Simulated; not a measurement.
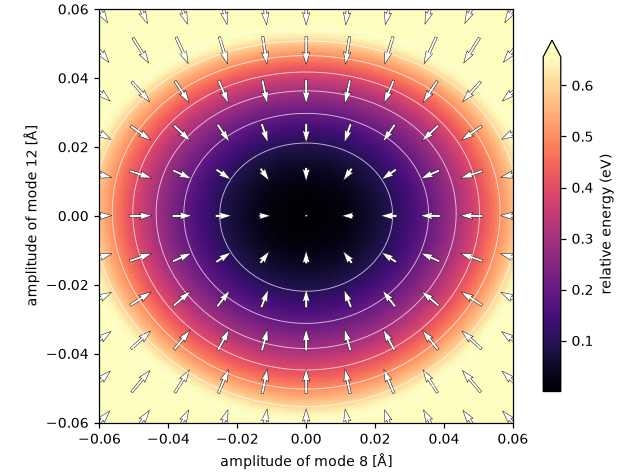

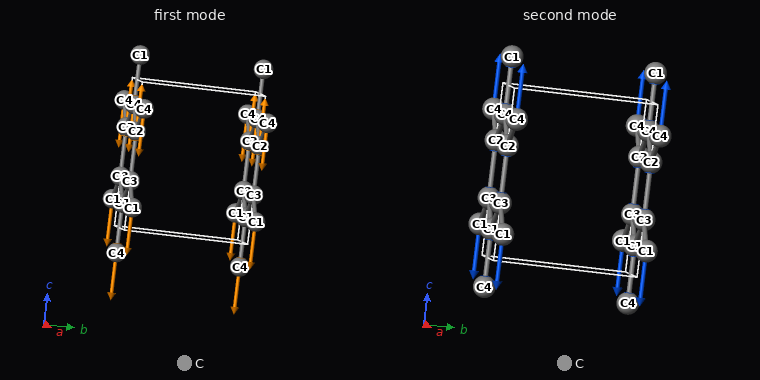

Energy landscape of C (P6/mmm, No. 191; 4 atoms in the cell). 
- The energy is mapped over two normal modes frozen in (zone-centre modes of the 4-atom cell of this scan, which folds in the wave vector (0, 1/2, 0) of the primitive cell).
- The first coordinate is: amplitude of mode 8 (1332 cm⁻¹), largest displacement; the second: amplitude of mode 12 (1568 cm⁻¹), largest displacement.
- Nothing is relaxed (the cell and all other modes fixed).
- The grid has 11 × 11 points; 66 points were computed and 55 follow by symmetry.
- Points are written as (first, second).
- All energies are given in eV per cell relative to the lowest grid point.
- Theory: DFT PBE+D3(BJ), scalar-relativistic, plane waves, PAW. Settings: cutoff 520 eV, k-mesh 18×12×10 in the order of the run's cell vectors, gaussian smearing 0.15 eV, no spin polarisation.

In the figure: a smooth colour map with a few white contour lines, arrows along the force (downhill), their lengths compressed, one colour for all values above the top of the scale. Between grid points the surface is interpolated. The second picture is the structure at the lowest point

**What does the map say about the system?**

The lowest grid point is at (0.000 Å, 0.000 Å). It is the only kind of minimum in the scanned range. The highest grid point, (−0.060 Å, 0.060 Å), lies 1.35 eV above the lowest.

The input of one point:

```yaml
crystal:
  lattice:
    - [-2.4646600698, 0.0, 0.0]
    - [0.0, 0.0, -3.5719696368]
    - [0.0, -4.2689164642, 0.0]
  atoms:
    - { symbol: C, position: [0.5, 0.0, 0.1666666667] }
    - { symbol: C, position: [0.0, 0.0, 0.6666666667] }
    - { symbol: C, position: [0.0, 0.0, 0.3333333333] }
    - { symbol: C, position: [0.5, 0.0, 0.8333333333] }
basis:
  ecutwfc: 520.0
kpoints:
  mp_grid: { grid: [18, 12, 10] }
hamiltonian:
  xc: pbe
  pseudopotentials: { kind: paw, paw: { folder: soft_1 } }
  dispersion: d3bj
scf:
  occupations: { method: gaussian, width: 0.15 }
output:
  forces: true
  stress: true
  eigenvalues: true
```

The whole map (66 points run) took 9.7 min on 2 threads of Arm Neoverse V1, on a shared host.
